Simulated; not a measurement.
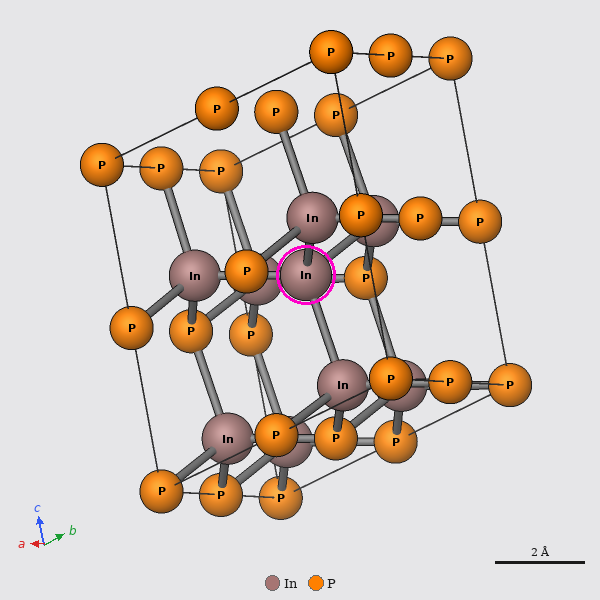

This ball-and-stick model is shown from a general direction. The lines enclose the supercell; boundary atoms appear with their images. The host is InP, in a cell of 16 sites, and the cell carries a charge of -1. A ring marks the defect's site.

Q: Which defect is modelled here, and what are its neighbours?

A: Indium on a phosphorus site (an antisite). It is bonded to four In in a tetrahedral arrangement at about 2.6 Å.

Run with DFT PBE, scalar-relativistic, plane waves, PAW and these settings: 420 eV cutoff, a 4×4×4 sampling of the Brillouin zone, Gaussian smearing of 0.02 eV, collinear spins.

Q: Does a spin moment come with the defect?

A: No net moment in this solution; with an odd number of electrons that comes from partly filled bands.

The atoms were relaxed in the host's cell with DFT PBE, scalar-relativistic, plane waves, PAW.

Cost: a run of the PBE relaxation behind this (16 atoms in its input) took 1.9 min (wall time) on 4 threads of virtual AMD Turin (Zen 5), with a peak memory of 1.4 GiB. The machine was shared, and the program was a development build.
